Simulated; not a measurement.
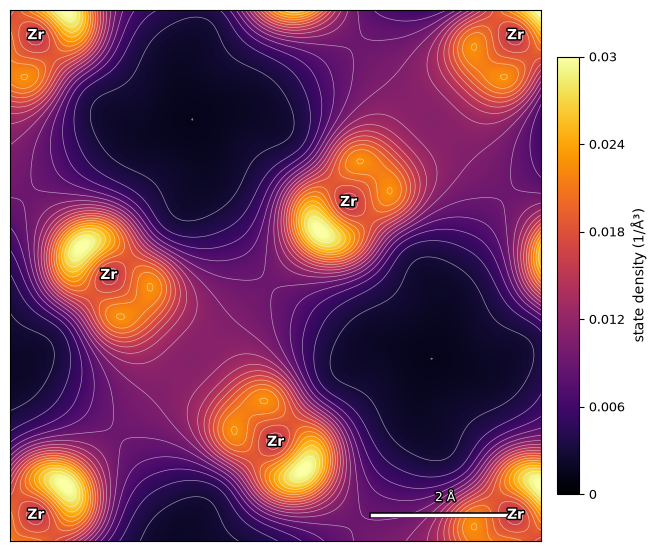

Figure 1: Zr2Ir. Density of the Kohn–Sham states from −0.25 to +0.25 eV about the Fermi level (the states at the Fermi level), scaled to one electron a cell: a map on the (001) plane of the conventional cell.

Space group I4/mcm. Spin-orbit coupling, left out here, splits and shifts the levels of such heavy elements, by tenths of an eV up to several eV. The cell comes from a database of computed structures, not from a measurement.

The calculation used DFT r2SCAN, scalar-relativistic, plane waves, PAW.

Core electrons are frozen (PAW), so the fields are smoothed inside the atomic spheres.

```
CELL_PARAMETERS angstrom
6.50178 0.00000 0.00000
0.00000 6.50178 0.00000
0.00000 0.00000 5.79367
ATOMIC_POSITIONS crystal
Zr 0.17397 0.67397 0.00000
Zr 0.67397 0.17397 0.50000
Zr 0.82603 0.32603 0.00000
Zr 0.32603 0.82603 0.50000
Zr 0.17397 0.32603 0.50000
Zr 0.67397 0.82603 0.00000
Zr 0.32603 0.17397 0.00000
Zr 0.82603 0.67397 0.50000
Ir 0.00000 0.00000 0.75000
Ir 0.50000 0.50000 0.25000
Ir 0.00000 0.00000 0.25000
Ir 0.50000 0.50000 0.75000
```

Which atoms and orbitals make up these states?

Answer. Projected on a minimal set of atomic orbitals (Löwdin), they are Zr 4d (80 %) and Ir 5d (15 %).
- In space (atomic cells sized by Bader volumes) the density divides as Zr about 70 % and Ir about 30 %.
- It nearly vanishes midway along the shortest Ir–Ir contact.

Timing: of two timed runs behind this (inputs of 6 atoms), the shorter took 55 s of wall time and the longer 82 s, on 2 threads of Arm Neoverse N1. Launch command: `dft run input.yaml --threads 2 --pin off --max-ram 4096MiB --backend cpu --events-out ev --progress --plain --runs-dir out`. The hosts were shared, so the times are rough. The program was a development build.
